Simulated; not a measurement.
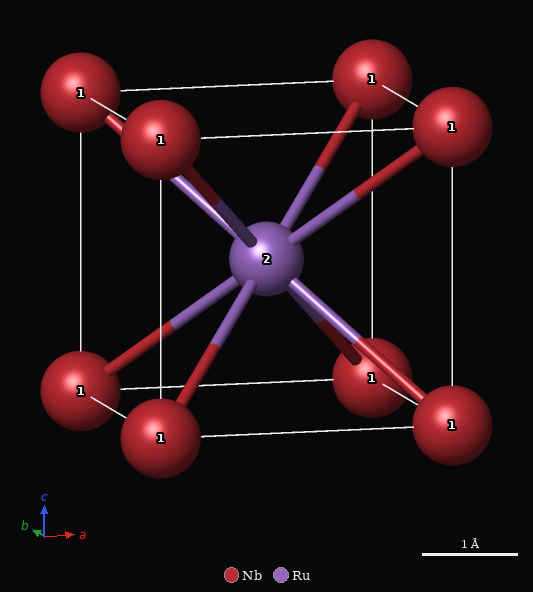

This is solid NbRu (set up in Pm-3m). The picture is a ball-and-stick view of the cell of the calculation, seen slightly off an axis.

The calculation used DFT, PBEsol, PAW with the program's default frozen-core files, scalar-relativistic. (plane-wave cutoff 420 eV; k-point mesh 10 × 10 × 10; occupations fermi dirac; smearing width 0.05 eV; no spin polarisation)

Change: All lengths are scaled by −1.4 % (volume −4.0 %), the atoms keeping their fractional coordinates. No relaxation follows.

Q: What does the calculation give for the changed structure?

A: It lowers the energy by 21.0 meV per atom. Pressure: −9.7 GPa before, −0.3 GPa after. All forces vanish by symmetry. Some distances before and after: Nb–Ru 2.757 → 2.720 Å. The space group stays Pm-3m (No. 221).

The changed structure in the same view:

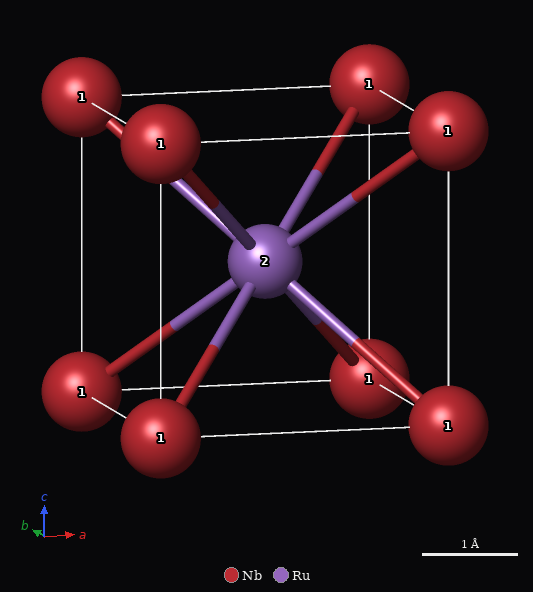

Time and hardware: of two timed runs behind this (inputs of 2 atoms), the shorter took 3.8 s of wall time and the longer 4.6 s, on one thread (processor not recorded). The program was a development build.
